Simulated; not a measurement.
A series of calculations on AlNi

### Relaxation

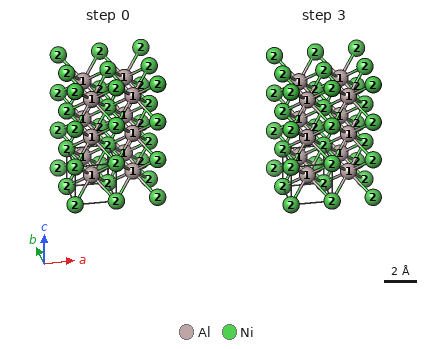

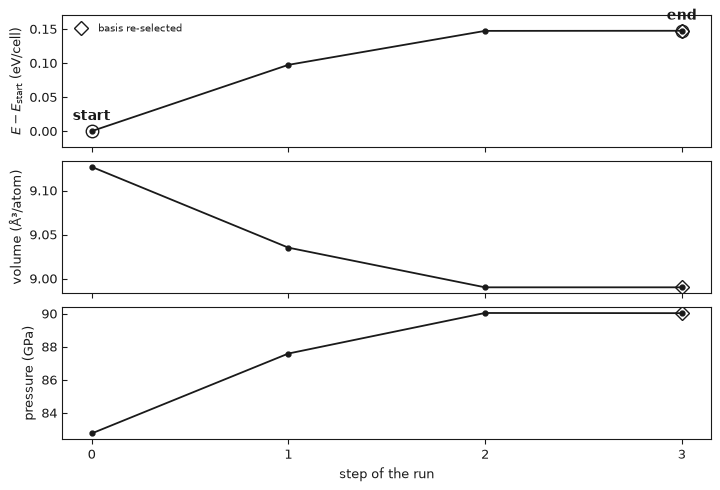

First and last geometry of a relaxation of crystalline AlNi (set up in Pm-3m), with the history of the run. A ball-and-stick model of the cell of the calculation, repeated 2 × 2 × 3 with one cell outlined, seen from a free direction.

Case: relaxed at 90 GPa.

The calculation used an electronic-structure code, DFT PBE, scalar-relativistic, plane waves, PAW.

Input
```yaml
crystal:
  lattice:
    - [2.6330027513, 0.0, 0.0]
    - [0.0, 2.6330027513, 0.0]
    - [0.0, 0.0, 2.6330027513]
  atoms:
    - { symbol: Al, position: [0.5, 0.5, 0.5] }
    - { symbol: Ni, position: [0.0, 0.0, 0.0] }
basis:
  ecutwfc: 420
kpoints:
  mp_grid: { grid: [16, 16, 16] }
hamiltonian:
  xc: pbe
scf:
  occupations: { method: gaussian, width: 0.1 }
output:
  forces: true
  stress: true
  eigenvalues: true
  write_density: true
  write_potential: true
  elf: true
  volumetric_format: npy
relax:
  adjacent_minimum: "off"
  f_tol: 0.008
  max_steps: 50
  cell: { stress_tol: 0.08, p_target: 90.0 }
```

Run as
```bash
dft run input.yaml --threads 1 --pin off --max-ram 2560MiB --backend cpu --events-out ev --progress --plain --runs-dir out
```

> What do the curves and the structures tell?

It converged. No atom moves by more than 0.005 Å relative to the cell. The drawn cell changes as follows: a = b = c 2.633 → 2.620 Å (−0.5 %); the volume changes by −1.5 %. Some distances before and after: Al1–Ni2 2.280 → 2.269 Å. The space group stays Pm-3m (No. 221). After 2 accepted moves (3 points after the start) the energy has risen by 0.147 eV per cell of the calculation. With the target pressure of 90 GPa, the enthalpy E + pV changes by −6.2 meV per cell of the calculation. All forces vanish by symmetry, so only the cell relaxes. Pressure: 82.76 GPa at the start and 90.03 GPa at the end. At 1 point the geometry stayed and the basis and grid were re-selected for the new cell (energy shift of 0.2 meV per cell of the calculation at most each time). The run took 11 s on 1 thread of Arm Neoverse V2, with other jobs on the host, peak memory 0.34 GiB.

```json
{"step": "0", "E − E(0), meV/atom": "0.00", "pressure, GPa": "82.76", "volume, Å³/atom": "9.127", "note": ""}
{"step": "1", "E − E(0), meV/atom": "48.69", "pressure, GPa": "87.59", "volume, Å³/atom": "9.035", "note": ""}
{"step": "2", "E − E(0), meV/atom": "73.64", "pressure, GPa": "90.04", "volume, Å³/atom": "8.990", "note": ""}
{"step": "3", "E − E(0), meV/atom": "73.72", "pressure, GPa": "90.03", "volume, Å³/atom": "8.990", "note": "same geometry, new basis"}
```

### Relaxation

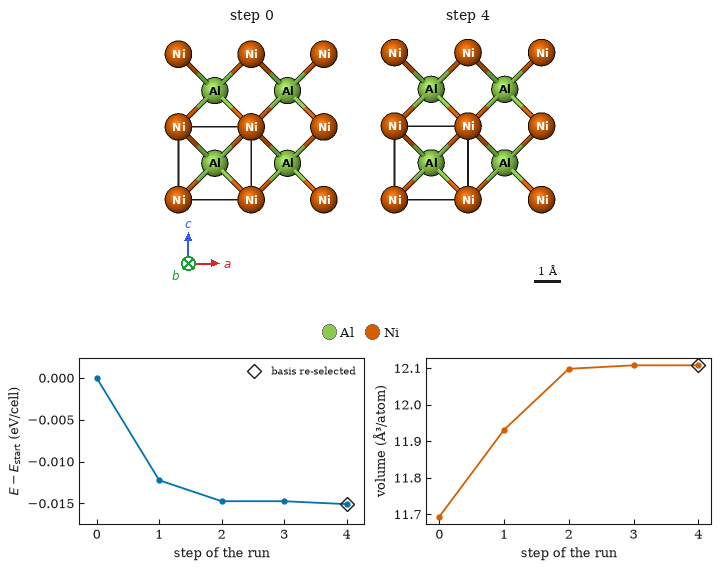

First and last geometry of a relaxation of a crystal of AlNi (set up in Pm-3m), with the history of the run. Style: ball-and-stick. Shown: the cell of the calculation, repeated 2 × 1 × 2 with one cell outlined, along the b axis.

All numbers below come from DFT PBE, scalar-relativistic, plane waves, PAW. (plane-wave cutoff 420 eV; k-point mesh 14 × 14 × 14; occupations gaussian; smearing width 0.1 eV; no spin polarisation; cell and atoms relaxed; force threshold 0.005 eV/Å; at most 80 steps)

### What do the curves and the structures tell?

It converged. Over 3 accepted moves (4 points after the start) the energy falls by 15.1 meV per cell of the calculation. All forces vanish by symmetry, so only the cell relaxes. Pressure: 6.00 GPa at the start and 0.02 GPa at the end. At 1 point the geometry stayed and the basis and grid were re-selected for the new cell (energy shift of 0.4 meV per cell of the calculation at most each time). No atom moves by more than 0.005 Å relative to the cell. The volume changes by +3.5 %, with a = b = c 2.860 → 2.893 Å (+1.2 %). Among the contacts that change: Al–Ni 2.477 → 2.505 Å. The space group stays Pm-3m (No. 221).

```
step  E − E(0), meV/atom  pressure, GPa  volume, Å³/atom                      note
   0                0.00           6.00           11.693                          
   1               -6.11           2.43           11.931                          
   2               -7.37           0.13           12.098                          
   3               -7.37           0.00           12.108                          
   4               -7.54           0.02           12.108  same geometry, new basis
```

### A change

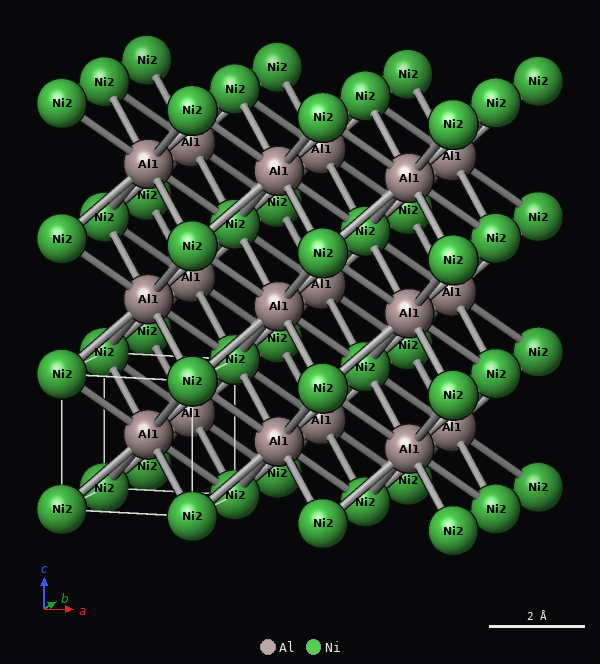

Reference structure: crystalline AlNi (set up in Pm-3m). Style: ball-and-stick. Shown: the cell of the calculation, repeated 3 × 2 × 3 with one cell outlined, slightly off an axis.

Method: DFT PBE, scalar-relativistic, plane waves, PAW. Settings: plane-wave cutoff 420 eV; k-point mesh 14 × 14 × 14; occupations gaussian; smearing width 0.1 eV; no spin polarisation.

Change: The crystal is put under a hydrostatic pressure of 25 GPa. Cell and atoms are relaxed at that pressure.

Input
```yaml
crystal:
  lattice:
    - [2.7753198504, 0.0, 0.0]
    - [0.0, 2.7753198504, 0.0]
    - [0.0, 0.0, 2.7753198504]
  atoms:
    - { symbol: Al, position: [0.5, 0.5, 0.5] }
    - { symbol: Ni, position: [0.0, 0.0, 0.0] }
basis:
  ecutwfc: 420
kpoints:
  mp_grid: { grid: [14, 14, 14] }
hamiltonian:
  xc: pbe
scf:
  occupations: { method: gaussian, width: 0.1 }
output:
  forces: true
  stress: true
  eigenvalues: true
relax:
  adjacent_minimum: "off"
  f_tol: 0.008
  max_steps: 50
  cell: { stress_tol: 0.08, p_target: 25.0 }
```

Launched with:
```bash
dft run input.yaml --threads 1 --pin off --max-ram 2560MiB --backend cpu --events-out ev --progress --plain --runs-dir out
```

Q: What does the calculation give for the changed structure?

A: The energy rises by 96.5 meV per atom. Pressure: 0.0 GPa before, 25.0 GPa after. Cell: a = b = c 2.893 → 2.779 Å (−3.9 %). Volume −11.4 %. No atom moves by more than 0.005 Å relative to the cell. Among the bonded contacts that change: Al–Ni 2.505 → 2.407 Å. The space group stays Pm-3m (No. 221).

Drawn alike, the variant:

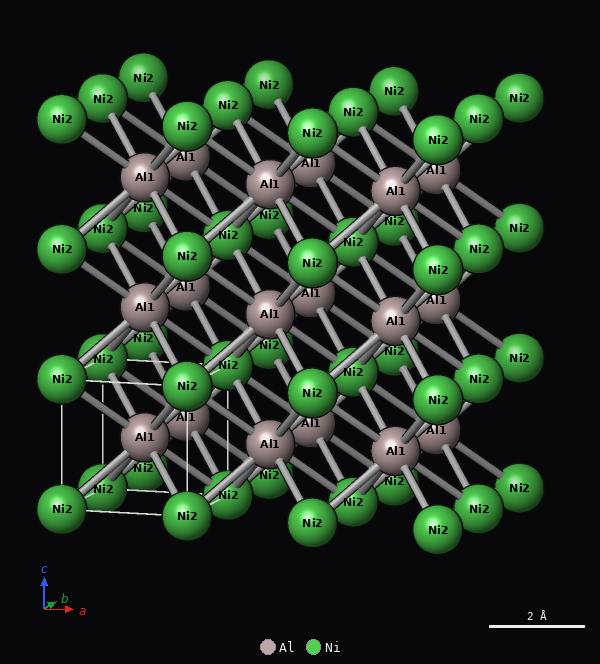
